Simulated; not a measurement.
System: BP, space group F-43m (No. 216).

Starting cell:
```yaml
crystal:
  lattice:
    - [4.53653, 0.00000, 0.00000]
    - [0.00000, -4.53653, 0.00000]
    - [0.00000, 0.00000, -4.53653]
  atoms:
    - { symbol: B, position: [0.00000, 0.00000, 0.00000] }
    - { symbol: B, position: [0.50000, 0.50000, 0.00000] }
    - { symbol: B, position: [0.50000, 0.00000, 0.50000] }
    - { symbol: B, position: [0.00000, 0.50000, 0.50000] }
    - { symbol: P, position: [0.75000, 0.75000, 0.75000] }
    - { symbol: P, position: [0.25000, 0.25000, 0.75000] }
    - { symbol: P, position: [0.25000, 0.75000, 0.25000] }
    - { symbol: P, position: [0.75000, 0.25000, 0.25000] }
```

Computed with an electronic-structure code: one atom of a crystal moved along a line, all else fixed, by plane-wave density functional theory with PAW datasets, free energies less that of the undisturbed cell; scalar-relativistic. Level: r2SCAN, no spin polarisation.

```
       setting                                         value
   wave cutoff                                        500 eV
        k mesh                                         6×6×6
   occupations                                      Gaussian
smearing width                                       0.05 eV
       k shift                        (0, 0, 0) (mesh steps)
         start                                       relaxed
    moved atom                                             5
     direction  (-0.7071, 0.7071, 0) (Cartesian unit vector)
```

Describe the result: the energy change and force along the direction (sum over moved atoms) against displacement. The displacement takes the values −0.20, −0.10, 0.00, 0.05, 0.15 Å.

The energy rises on both sides of the starting structure, which is therefore the lowest of these points. The energy change is 0.4733 eV/cell at displacement −0.20 Å and 0.2652 eV/cell at 0.15 Å; the lowest computed point is at displacement 0.00 Å (0.0000 eV/cell), and no other minimum shows. The force along the direction (sum over moved atoms) falls from 4.77 eV/Å at displacement −0.20 Å to −3.55 eV/Å at 0.15 Å, and changes sign near 0.00 Å.

| displacement (Å) | energy change (eV/cell) | force along the direction (sum over moved atoms) (eV/Å) |
| --- | --- | --- |
| −0.20 | 0.4733 | 4.77 |
| −0.10 | 0.1176 | 2.36 |
| 0.00 | 0.0000 | 0.00 |
| 0.05 | 0.0293 | −1.17 |
| 0.15 | 0.2652 | −3.55 |

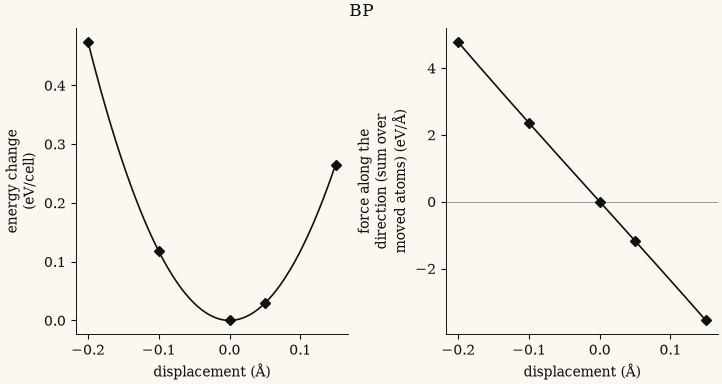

Run times: 5 of the runs behind this (r2SCAN single point; inputs of 8 atoms) needed 5.1 to 74 s of wall time each (median 57 s), on 1 to 2 threads of Arm Neoverse V2 or Intel Xeon at 2.5 GHz (Skylake/Cascade Lake). Launch command of the longest: `dft run input.yaml --threads 1 --pin off --max-ram 2560MiB --backend cpu --events-out ev --progress --plain --runs-dir out`. The hosts were shared with other jobs. The program was a development build.
